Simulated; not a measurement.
## Run report: MoSe2, geometry relaxation (part 1 of 3)

The run: geometry relaxation of MoSe2 (slab, 21 atoms in the cell). Method and program: DFT PBEsol, scalar-relativistic, plane waves, PAW, no spin polarisation.

The structure derives from an entry of the Crystallography Open Database. It belongs to a series of runs on one base structure; here: (1 1 0) slab, atoms relaxed.

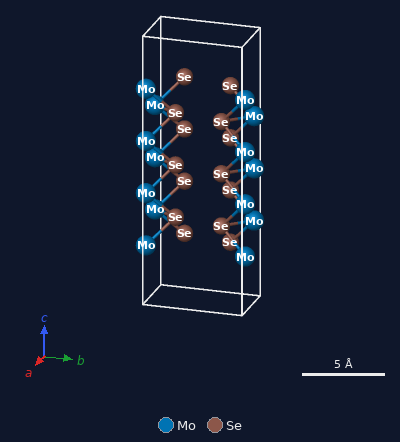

Fig. 1: The structure as given in the input (ball-and-stick view of the cell of the calculation, with the vacuum cut short, seen slightly off an axis). An atom can appear more than once, as a periodic image.

### Input
```yaml
crystal:
  lattice:
    - [5.6673725651, 0.0, 0.0]
    - [1.8891241884, 6.5652401496, 0.0]
    - [0.0, 0.0, 24.8161772282]
  atoms:
    - { symbol: Mo, position: [0.8331692701, 0.0004921898, 0.302222213] }
    - { symbol: Se, position: [0.2509601332, 0.7471196005, 0.302222213] }
    - { symbol: Se, position: [0.0821039301, 0.2536882098, 0.302222213] }
    - { symbol: Mo, position: [0.3331692701, 0.0004921898, 0.368148142] }
    - { symbol: Se, position: [0.7509601332, 0.7471196005, 0.368148142] }
    - { symbol: Se, position: [0.5821039301, 0.2536882098, 0.368148142] }
    - { symbol: Mo, position: [0.8331692701, 0.0004921898, 0.434074071] }
    - { symbol: Se, position: [0.2509601332, 0.7471196005, 0.434074071] }
    - { symbol: Se, position: [0.0821039301, 0.2536882098, 0.434074071] }
    - { symbol: Mo, position: [0.3331692701, 0.0004921898, 0.5] }
    - { symbol: Se, position: [0.7509601332, 0.7471196005, 0.5] }
    - { symbol: Se, position: [0.5821039301, 0.2536882098, 0.5] }
    - { symbol: Mo, position: [0.8331692701, 0.0004921898, 0.565925929] }
    - { symbol: Se, position: [0.2509601332, 0.7471196005, 0.565925929] }
    - { symbol: Se, position: [0.0821039301, 0.2536882098, 0.565925929] }
    - { symbol: Mo, position: [0.3331692701, 0.0004921898, 0.631851858] }
    - { symbol: Se, position: [0.7509601332, 0.7471196005, 0.631851858] }
    - { symbol: Se, position: [0.5821039301, 0.2536882098, 0.631851858] }
    - { symbol: Mo, position: [0.8331692701, 0.0004921898, 0.697777787] }
    - { symbol: Se, position: [0.2509601332, 0.7471196005, 0.697777787] }
    - { symbol: Se, position: [0.0821039301, 0.2536882098, 0.697777787] }
basis:
  ecutwfc: 420
kpoints:
  mp_grid: { grid: [5, 4, 1] }
hamiltonian:
  xc: pbesol
scf:
  occupations: { method: gaussian, width: 0.05 }
output:
  forces: true
  eigenvalues: true
  write_density: true
  write_potential: true
  elf: true
  volumetric_format: npy
relax:
  adjacent_minimum: "off"
  f_tol: 0.02
  max_steps: 60
efield:
  axis: 3
  dipole_correction: true
  ramp_width: 0.04
```

Hardware: 4 threads of Arm Neoverse V2, 24 GiB of memory available, shared host.

Launch command:
```bash
dft run input.yaml --threads 4 --pin off --max-ram 10240MiB --backend cpu --events-out ev --progress --plain --runs-dir out
```

### Log
```
Engine: dft, aarch64-unknown-linux-gnu
Pseudopotentials: kind: paw
Pseudopotential: Mo, paw, valence charge 14, recommended cutoff 420 eV (normal), Mo.paw
Pseudopotential: Se, paw, valence charge 16, recommended cutoff 420 eV (normal), Se.paw
Functional definition: PBEsol
  exchange = pbesol_x
  correlation = pbesol_c
Crystal: 21 atoms, lattice volume = 923.352 Å³
Basis set: ecut = 420 eV, 18099 PW (Γ), exchange–correlation on 80×96×360 points (8 copies of the dense FFT grid, shifted against one another)
Bands: 194, of which v1, the nominal top of the filled ones, is band 161 counted from 1 (160 counted from 0)
Symmetry: 1 space group operations
k-points: 11 of 20 (time reversal used)
Non-local potential: Mo, projectors of the file, l = 0: 3, l = 1: 2, l = 2: 2, l = 3: 1
Non-local potential: Se, projectors of the file, l = 0: 2, l = 1: 2, l = 2: 3, l = 3: 1
PAW form: soft (Blöchl's): semilocal exchange-correlation on the pseudo side does not see the compensation charge
PAW frozen core: Mo, regenerated for the run's functional, and the local potential with it (the file was generated under x = pbe(κ = 0.804, μ = 0.2195149727645171), c = pbe(β = 0.06672455060314922))
PAW frozen core: Se, regenerated for the run's functional, and the local potential with it (the file was generated under x = pbe(κ = 0.804, μ = 0.2195149727645171), c = pbe(β = 0.06672455060314922))
PAW one-centre angular grid: Mo, 590 points (default); XC on 64 Gauss nodes
PAW one-centre angular grid: Se, 590 points (default); XC on 64 Gauss nodes
Initial density: superposition of atomic densities (neutral atoms: chi_scale 0, normalization atom), corrected by the library's trained network
Initial wavefunctions: pseudopotential atomic-orbital guess
Functional: x = pbesol(κ = 0.804, μ = 0.12345679012345678), c = pbesol(β = 0.046)
SCF iter   1: F=—  HF=-110227.345913 eV  |F-HF|=—  |Δ(HF+E_count)|=         —  Δρ=9.01e-3  dr2=1.41e0  ethr=1.77e-3  p=0.000 e·Å  D=1.51e-13 V/Å  ΔV_dip=-0.00 eV  dr2_dipole=9.04e-9  V_vac-E_F(+/−)=4.22/4.22 eV  ⟨swp⟩=6.8  Hψ=7729  notcnv=0  defer=91
efield: sawtooth ramp at fractional position 0.9800 (placed from the atoms, in the widest stretch of the axis that holds none; the zero of the levels goes with the place), width 0.0400; the density the first Hamiltonian is built on has a dipole p = 0.000 e·Å; the dipole correction subtracts the counter field D = 1.51e-13 V/Å, which shifts the + side's vacuum level by -0.00 eV against the − side's; the planar-averaged density in the ramp window peaks in size at 1.7e-5 e/Å³
preconditioner: auto → LDOS  [insulator: Δε(μ)=0.129 eV  Ē_g=7.690 eV  σ=0.050 eV  W_gap=0.93  n_scr=180 (ndim 8)  ℏωp=13.7 eV  f_vac=0.499  D(μ)=0.50/eV (n_scr^D=2)  ε∞_Penn≈4.2  β→1.0]
SCF iter   2: F=—  HF=-110227.390818 eV  |F-HF|=—  |Δ(HF+E_count)|=   4.49e-2  Δρ=8.58e-3  dr2=2.35e0  ethr=4.37e-4  p=0.000 e·Å  D=6.87e-6 V/Å  ΔV_dip=-0.00 eV  dr2_dipole=1.08e-7  V_vac-E_F(+/−)=4.49/4.49 eV  ⟨swp⟩=2.3  Hψ=2992  notcnv=0  defer=305
SCF iter   3: F=—  HF=-110227.254546 eV  |F-HF|=—  |Δ(HF+E_count)|=   1.36e-1  Δρ=5.01e-3  dr2=7.45e-1  ethr=4.37e-4  p=0.000 e·Å  D=3.99e-7 V/Å  ΔV_dip=-0.00 eV  dr2_dipole=1.34e-9  V_vac-E_F(+/−)=4.40/4.40 eV  ⟨swp⟩=2.5  Hψ=2657  notcnv=0  defer=305
SCF iter   4: F=—  HF=-110227.190673 eV  |F-HF|=—  |Δ(HF+E_count)|=   6.39e-2  Δρ=1.27e-3  dr2=5.11e-2  ethr=2.31e-4  p=0.000 e·Å  D=5.71e-7 V/Å  ΔV_dip=-0.00 eV  dr2_dipole=2.01e-9  V_vac-E_F(+/−)=4.42/4.42 eV  ⟨swp⟩=2.0  Hψ=2500  notcnv=0  defer=293
SCF iter   5: F=—  HF=-110227.187844 eV  |F-HF|=—  |Δ(HF+E_count)|=   2.83e-3  Δρ=7.22e-4  dr2=1.46e-2  ethr=1.59e-5  p=0.000 e·Å  D=4.54e-7 V/Å  ΔV_dip=-0.00 eV  dr2_dipole=1.45e-9  V_vac-E_F(+/−)=4.43/4.43 eV  ⟨swp⟩=2.5  Hψ=2402  notcnv=0  defer=293
SCF iter   6: F=—  HF=-110227.187111 eV  |F-HF|=—  |Δ(HF+E_count)|=   7.34e-4  Δρ=2.23e-4  dr2=9.12e-4  ethr=4.53e-6  p=0.000 e·Å  D=3.48e-7 V/Å  ΔV_dip=-0.00 eV  dr2_dipole=8.70e-10  V_vac-E_F(+/−)=4.44/4.44 eV  ⟨swp⟩=2.5  Hψ=2493  notcnv=0  defer=293
SCF iter   7: F=—  HF=-110227.187012 eV  |F-HF|=—  |Δ(HF+E_count)|=   9.86e-5  Δρ=1.27e-4  dr2=2.74e-4  ethr=2.83e-7  p=0.000 e·Å  D=2.62e-7 V/Å  ΔV_dip=-0.00 eV  dr2_dipole=4.35e-10  V_vac-E_F(+/−)=4.44/4.44 eV  ⟨swp⟩=2.1  Hψ=2785  notcnv=0  defer=293
SCF iter   8: F=—  HF=-110227.187090 eV  |F-HF|=—  |Δ(HF+E_count)|=   7.81e-5  Δρ=5.70e-5  dr2=4.08e-5  ethr=8.50e-8  p=0.000 e·Å  D=1.96e-7 V/Å  ΔV_dip=-0.00 eV  dr2_dipole=2.05e-10  V_vac-E_F(+/−)=4.44/4.44 eV  ⟨swp⟩=2.0  Hψ=2381  notcnv=0  defer=293
SCF iter   9: F=-110227.187131 eV  HF=-110227.187127 eV  |F-HF|=3.26e-6  |Δ(HF+E_count)|=   3.74e-5  Δρ=1.78e-5  dr2=5.27e-6  ethr=3.11e-9  p=0.000 e·Å  D=1.08e-7 V/Å  ΔV_dip=-0.00 eV  dr2_dipole=6.80e-11  V_vac-E_F(+/−)=4.44/4.44 eV  ⟨swp⟩=22.0  Hψ=21946  notcnv=0
SCF 1 converged in 9 iterations: F = -110227.187131 eV  dr2 = 5.27e-6
  greatest PAW one-centre occupation: 1.000 electrons in one spin orbital (limit 2), on the Se atom at site 16 (counted from 0), in its partial waves of l = 2
relax step   1: F+E_penalty+E_count = -110227.18713073 eV  Δ(F+E_penalty+E_count) = +0.000e0 eV  max|allowed force component| = 1.947e0 eV/Å  Δτ_max = 0.0000 Å  (9 SCF iters, dr2 threshold 1.00e-5 eV, accepted)
Initial density: handed on by an earlier stage of this run
Initial wavefunctions: those handed on with the density
iter 1 solved again at ethr=1.40e-4 eV; its pass at ethr=3.10e-3 eV (dr2=4.52e-1 eV) is discarded
SCF iter   1: F=—  HF=-110227.861999 eV  |F-HF|=—  |Δ(HF+E_count)|=         —  Δρ=7.98e-3  dr2=4.41e-1  ethr=1.40e-4  p=0.000 e·Å  D=1.08e-7 V/Å  ΔV_dip=-0.00 eV  dr2_dipole=8.44e-11  V_vac-E_F(+/−)=4.39/4.39 eV  ⟨swp⟩=1.8  Hψ=6565  notcnv=0  defer=291
efield: sawtooth ramp at fractional position 0.9800 (handed on by an earlier solve), width 0.0400; the density the first Hamiltonian is built on has a dipole p = 0.000 e·Å; the dipole correction subtracts the counter field D = 1.08e-7 V/Å, which shifts the + side's vacuum level by -0.00 eV against the − side's; the planar-averaged density in the ramp window peaks in size at 5.4e-6 e/Å³
preconditioner: auto → LDOS  [insulator: Δε(μ)=0.139 eV  Ē_g=7.804 eV  σ=0.050 eV  W_gap=0.95  n_scr=180 (ndim 8)  ℏωp=13.7 eV  f_vac=0.504  D(μ)=0.59/eV (n_scr^D=2)  ε∞_Penn≈4.1  β→1.0]
SCF iter   2: F=—  HF=-110227.840537 eV  |F-HF|=—  |Δ(HF+E_count)|=   2.15e-2  Δρ=3.84e-3  dr2=3.50e-1  ethr=1.37e-4  p=-0.000 e·Å  D=-1.29e-6 V/Å  ΔV_dip=0.00 eV  dr2_dipole=2.96e-9  V_vac-E_F(+/−)=4.42/4.42 eV  ⟨swp⟩=3.0  Hψ=3710  notcnv=0  defer=291
SCF iter   3: F=—  HF=-110227.856657 eV  |F-HF|=—  |Δ(HF+E_count)|=   1.61e-2  Δρ=4.46e-3  dr2=5.65e-1  ethr=1.09e-4  p=-0.000 e·Å  D=-2.04e-7 V/Å  ΔV_dip=0.00 eV  dr2_dipole=3.50e-10  V_vac-E_F(+/−)=4.49/4.49 eV  ⟨swp⟩=2.4  Hψ=2644  notcnv=0  defer=291
SCF iter   4: F=—  HF=-110227.809495 eV  |F-HF|=—  |Δ(HF+E_count)|=   4.72e-2  Δρ=1.30e-3  dr2=4.40e-2  ethr=1.09e-4  p=-0.000 e·Å  D=-8.60e-8 V/Å  ΔV_dip=0.00 eV  dr2_dipole=2.41e-10  V_vac-E_F(+/−)=4.50/4.50 eV  ⟨swp⟩=2.0  Hψ=2422  notcnv=0  defer=293
SCF iter   5: F=—  HF=-110227.805250 eV  |F-HF|=—  |Δ(HF+E_count)|=   4.24e-3  Δρ=5.04e-4  dr2=6.32e-3  ethr=1.37e-5  p=-0.000 e·Å  D=-1.13e-7 V/Å  ΔV_dip=0.00 eV  dr2_dipole=1.38e-10  V_vac-E_F(+/−)=4.51/4.51 eV  ⟨swp⟩=2.0  Hψ=2529  notcnv=0  defer=295
SCF iter   6: F=—  HF=-110227.805039 eV  |F-HF|=—  |Δ(HF+E_count)|=   2.10e-4  Δρ=1.75e-4  dr2=9.34e-4  ethr=1.96e-6  p=-0.000 e·Å  D=-1.47e-7 V/Å  ΔV_dip=0.00 eV  dr2_dipole=1.02e-10  V_vac-E_F(+/−)=4.52/4.52 eV  ⟨swp⟩=2.0  Hψ=2527  notcnv=0  defer=295
SCF iter   7: F=—  HF=-110227.805086 eV  |F-HF|=—  |Δ(HF+E_count)|=   4.68e-5  Δρ=8.00e-5  dr2=1.52e-4  ethr=2.90e-7  p=-0.000 e·Å  D=-9.74e-8 V/Å  ΔV_dip=0.00 eV  dr2_dipole=4.30e-11  V_vac-E_F(+/−)=4.52/4.52 eV  ⟨swp⟩=2.7  Hψ=2512  notcnv=0  defer=295
SCF iter   8: F=-110227.805103 eV  HF=-110227.805101 eV  |F-HF|=1.91e-6  |Δ(HF+E_count)|=   1.49e-5  Δρ=3.08e-5  dr2=1.34e-5  ethr=3.11e-8  p=-0.000 e·Å  D=-6.60e-8 V/Å  ΔV_dip=0.00 eV  dr2_dipole=1.97e-11  V_vac-E_F(+/−)=4.53/4.53 eV  ⟨swp⟩=20.0  Hψ=20121  notcnv=0
SCF 2 converged in 8 iterations: F = -110227.805103 eV  dr2 = 1.34e-5
[... from here on the iterations of each SCF are left out, up to the last one ...]
relax step   2: F+E_penalty+E_count = -110227.80510307 eV  Δ(F+E_penalty+E_count) = -6.180e-1 eV  max|allowed force component| = 4.350e-1 eV/Å  Δτ_max = 0.1948 Å  (8 SCF iters, dr2 threshold 1.00e-4 eV, accepted)
efield: sawtooth ramp at fractional position 0.9800 (handed on by an earlier solve), width 0.0400; the density the first Hamiltonian is built on has a dipole p = -0.000 e·Å; the dipole correction subtracts the counter field D = -6.60e-8 V/Å, which shifts the + side's vacuum level by +0.00 eV against the − side's; the planar-averaged density in the ramp window peaks in size at 9.3e-6 e/Å³
preconditioner: auto → LDOS  [insulator: Δε(μ)=0.106 eV  Ē_g=7.810 eV  σ=0.050 eV  W_gap=0.86  n_scr=180 (ndim 8)  ℏωp=13.7 eV  f_vac=0.505  D(μ)=1.18/eV (n_scr^D=2)  ε∞_Penn≈4.1  β→1.0]
SCF 3 converged in 8 iterations: F = -110227.945923 eV  dr2 = 6.45e-6
relax step   3: F+E_penalty+E_count = -110227.94592292 eV  Δ(F+E_penalty+E_count) = -1.408e-1 eV  max|allowed force component| = 1.779e-1 eV/Å  Δτ_max = 0.0853 Å  (8 SCF iters, dr2 threshold 1.18e-5 eV, accepted)
efield: sawtooth ramp at fractional position 0.9800 (handed on by an earlier solve), width 0.0400; the density the first Hamiltonian is built on has a dipole p = 0.000 e·Å; the dipole correction subtracts the counter field D = 1.21e-8 V/Å, which shifts the + side's vacuum level by -0.00 eV against the − side's; the planar-averaged density in the ramp window peaks in size at 8.7e-6 e/Å³
preconditioner: auto → LDOS  [insulator: Δε(μ)=0.107 eV  Ē_g=7.802 eV  σ=0.050 eV  W_gap=0.85  n_scr=180 (ndim 8)  ℏωp=13.7 eV  f_vac=0.505  D(μ)=1.28/eV (n_scr^D=2)  ε∞_Penn≈4.1  β→1.0]
SCF 4 converged in 9 iterations: F = -110227.990521 eV  dr2 = 9.10e-7
relax step   4: F+E_penalty+E_count = -110227.99052130 eV  Δ(F+E_penalty+E_count) = -4.460e-2 eV  max|allowed force component| = 1.278e-1 eV/Å  Δτ_max = 0.0728 Å  (9 SCF iters, dr2 threshold 1.98e-6 eV, accepted)
efield: sawtooth ramp at fractional position 0.9800 (handed on by an earlier solve), width 0.0400; the density the first Hamiltonian is built on has a dipole p = -0.000 e·Å; the dipole correction subtracts the counter field D = -2.78e-8 V/Å, which shifts the + side's vacuum level by +0.00 eV against the − side's; the planar-averaged density in the ramp window peaks in size at 8.3e-6 e/Å³
preconditioner: auto → LDOS  [insulator: Δε(μ)=0.090 eV  Ē_g=7.799 eV  σ=0.050 eV  W_gap=0.77  n_scr=180 (ndim 8)  ℏωp=13.7 eV  f_vac=0.505  D(μ)=1.79/eV (n_scr^D=4)  ε∞_Penn≈4.1  β→1.0]
SCF 5 converged in 8 iterations: F = -110227.995107 eV  dr2 = 5.21e-7
relax step   5: F+E_penalty+E_count = -110227.99510667 eV  Δ(F+E_penalty+E_count) = -4.585e-3 eV  max|allowed force component| = 1.758e-1 eV/Å  Δτ_max = 0.0377 Å  (8 SCF iters, dr2 threshold 2.73e-6 eV, accepted)
efield: sawtooth ramp at fractional position 0.9800 (handed on by an earlier solve), width 0.0400; the density the first Hamiltonian is built on has a dipole p = 0.000 e·Å; the dipole correction subtracts the counter field D = 2.13e-8 V/Å, which shifts the + side's vacuum level by -0.00 eV against the − side's; the planar-averaged density in the ramp window peaks in size at 7.5e-6 e/Å³
preconditioner: auto → LDOS  [insulator: Δε(μ)=0.077 eV  Ē_g=7.799 eV  σ=0.050 eV  W_gap=0.69  n_scr=180 (ndim 8)  ℏωp=13.7 eV  f_vac=0.504  D(μ)=2.36/eV (n_scr^D=4)  ε∞_Penn≈4.1  β→1.0]
SCF 6 converged in 6 iterations: F = -110227.999466 eV  dr2 = 1.68e-6
relax step   6: F+E_penalty+E_count = -110227.99946579 eV  Δ(F+E_penalty+E_count) = -4.359e-3 eV  max|allowed force component| = 3.482e-2 eV/Å  Δτ_max = 0.0157 Å  (6 SCF iters, dr2 threshold 1.59e-5 eV, accepted)
SCF iter   1: F=—  HF=-110228.000400 eV  |F-HF|=—  |Δ(HF+E_count)|=         —  Δρ=4.49e-4  dr2=1.67e-3  ethr=4.23e-6  p=-0.000 e·Å  D=-1.43e-8 V/Å  ΔV_dip=0.00 eV  dr2_dipole=1.65e-13  V_vac-E_F(+/−)=4.78/4.78 eV  ⟨swp⟩=2.0  Hψ=3315  notcnv=0  defer=293
efield: sawtooth ramp at fractional position 0.9800 (handed on by an earlier solve), width 0.0400; the density the first Hamiltonian is built on has a dipole p = -0.000 e·Å; the dipole correction subtracts the counter field D = -1.43e-8 V/Å, which shifts the + side's vacuum level by +0.00 eV against the − side's; the planar-averaged density in the ramp window peaks in size at 8.6e-6 e/Å³
preconditioner: auto → LDOS  [insulator: Δε(μ)=0.078 eV  Ē_g=7.801 eV  σ=0.050 eV  W_gap=0.70  n_scr=180 (ndim 8)  ℏωp=13.7 eV  f_vac=0.505  D(μ)=2.28/eV (n_scr^D=4)  ε∞_Penn≈4.1  β→1.0]
SCF iter   2: F=—  HF=-110228.000206 eV  |F-HF|=—  |Δ(HF+E_count)|=   1.95e-4  Δρ=2.18e-4  dr2=9.03e-4  ethr=5.18e-7  p=0.000 e·Å  D=7.95e-8 V/Å  ΔV_dip=-0.00 eV  dr2_dipole=6.75e-12  V_vac-E_F(+/−)=4.78/4.78 eV  ⟨swp⟩=2.0  Hψ=3389  notcnv=0  defer=293
SCF iter   3: F=—  HF=-110228.000155 eV  |F-HF|=—  |Δ(HF+E_count)|=   5.06e-5  Δρ=1.35e-4  dr2=4.98e-4  ethr=2.80e-7  p=0.000 e·Å  D=7.44e-9 V/Å  ΔV_dip=-0.00 eV  dr2_dipole=8.07e-13  V_vac-E_F(+/−)=4.79/4.79 eV  ⟨swp⟩=2.0  Hψ=2766  notcnv=0  defer=293
SCF iter   4: F=—  HF=-110228.000104 eV  |F-HF|=—  |Δ(HF+E_count)|=   5.09e-5  Δρ=3.51e-5  dr2=2.24e-5  ethr=1.55e-7  p=0.000 e·Å  D=7.26e-9 V/Å  ΔV_dip=-0.00 eV  dr2_dipole=3.56e-13  V_vac-E_F(+/−)=4.79/4.79 eV  ⟨swp⟩=2.0  Hψ=2375  notcnv=0  defer=293
SCF iter   5: F=—  HF=-110227.999810 eV  |F-HF|=—  |Δ(HF+E_count)|=   2.94e-4  Δρ=1.61e-5  dr2=6.33e-6  ethr=6.95e-9  p=0.000 e·Å  D=1.28e-8 V/Å  ΔV_dip=-0.00 eV  dr2_dipole=4.19e-13  V_vac-E_F(+/−)=4.79/4.79 eV  ⟨swp⟩=3.0  Hψ=2877  notcnv=0  defer=293
SCF iter   6: F=—  HF=-110227.999810 eV  |F-HF|=—  |Δ(HF+E_count)|=   3.03e-7  Δρ=5.24e-6  dr2=4.63e-7  ethr=1.97e-9  p=0.000 e·Å  D=1.15e-8 V/Å  ΔV_dip=-0.00 eV  dr2_dipole=3.24e-13  V_vac-E_F(+/−)=4.79/4.79 eV  ⟨swp⟩=2.0  Hψ=2374  notcnv=0  defer=293
SCF iter   7: F=—  HF=-110227.999810 eV  |F-HF|=—  |Δ(HF+E_count)|=   3.83e-7  Δρ=2.68e-6  dr2=1.44e-7  ethr=3.11e-11  p=0.000 e·Å  D=6.72e-9 V/Å  ΔV_dip=-0.00 eV  dr2_dipole=1.10e-13  V_vac-E_F(+/−)=4.79/4.79 eV  ⟨swp⟩=16.7  Hψ=15885  notcnv=0
SCF iter   8: F=-110227.999811 eV  HF=-110227.999811 eV  |F-HF|=1.64e-8  |Δ(HF+E_count)|=   1.09e-7  Δρ=1.08e-6  dr2=2.01e-8  ethr=3.11e-11  p=0.000 e·Å  D=4.53e-9 V/Å  ΔV_dip=-0.00 eV  dr2_dipole=4.74e-14  V_vac-E_F(+/−)=4.79/4.79 eV  ⟨swp⟩=11.5  Hψ=13163  notcnv=0
SCF 7 converged in 8 iterations: F = -110227.999811 eV  dr2 = 2.01e-8
relax step   7: F+E_penalty+E_count = -110227.99981062 eV  Δ(F+E_penalty+E_count) = -3.448e-4 eV  max|allowed force component| = 1.953e-2 eV/Å  Δτ_max = 0.0076 Å  (8 SCF iters, accepted)
```

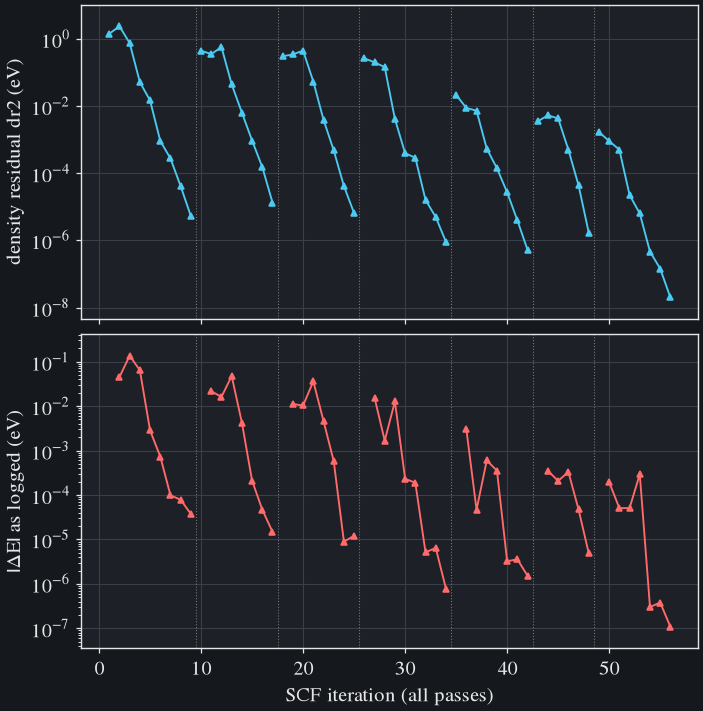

Fig. 2: Convergence of the self-consistent field: density residual dr2 and size of the energy change against the SCF iteration. The dotted lines part the SCF passes of the relaxation: geometry steps, rejected trials and re-solves on a re-selected basis. The 7 passes take 6 to 9 iterations each, 56 in all.

The PBEsol relaxation behind this (21 atoms in its input) needed 8.9 min (wall time) on 4 threads of Arm Neoverse V2. The machine was shared with other jobs. The program was a development build.
